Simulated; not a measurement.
System: fluorite-type PbF2, space group Fm-3m, 3 atoms in the primitive cell.

```cif
data_structure
_symmetry_space_group_name_H-M 'P 1'
_symmetry_Int_Tables_number 1
_cell_length_a 4.1912
_cell_length_b 4.1912
_cell_length_c 4.1912
_cell_angle_alpha 60.000
_cell_angle_beta 60.000
_cell_angle_gamma 60.000
_cell_volume 52.06
loop_
_atom_site_label
_atom_site_type_symbol
_atom_site_fract_x
_atom_site_fract_y
_atom_site_fract_z
_atom_site_occupancy
Pb1 Pb 0.00000 0.00000 0.00000 1
F1 F 0.75000 0.75000 0.75000 1
F2 F 0.25000 0.25000 0.25000 1
```

Method: PBEsol, all-electron LAPW, relativistic spinors, spin-orbit coupling, no magnetisation, 6×6×6 k mesh, Fermi-Dirac smearing of 0.05 eV.

What will the band structure look like? The path is Γ–X–W–K–Γ–L–U–W.

A wide-gap semiconductor or insulator. The gap along this path is 3.93 eV and indirect, from the valence-band top at W to the conduction-band bottom at X; the smallest direct gap is 4.08 eV, at X. At K the top valence band lies only 0.03 eV lower. The top valence band spans 2.0 eV and the lowest conduction band 1.0 eV. The direct gaps are 6.90 eV at Γ, 4.58 eV at L and 4.08 eV at X.

LDA, GGA and most meta-GGA functionals understate gaps.

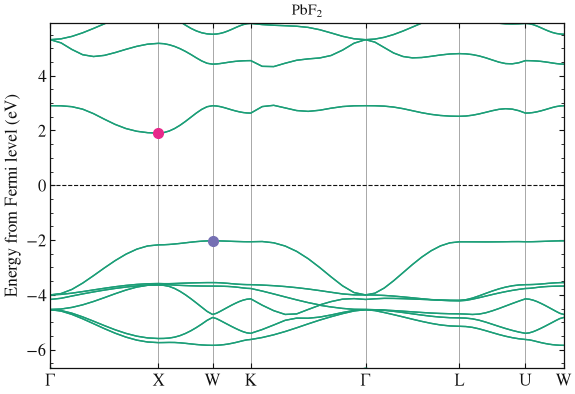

Band structure. Energies are counted from the Fermi level. The path runs straight from each named point to the next.

Cost: the PBEsol band structure with spin-orbit coupling behind this (3 atoms in its input) took 25 s (wall time) on 2 threads of Intel Xeon 6975P-C (Granite Rapids), with a peak memory of 0.53 GiB. The command was `dft run input.yaml --threads 2 --pin off --max-ram 8192MiB --backend cpu --events-out ev --progress --plain --runs-dir out`. The host was shared, and the program was a development build.
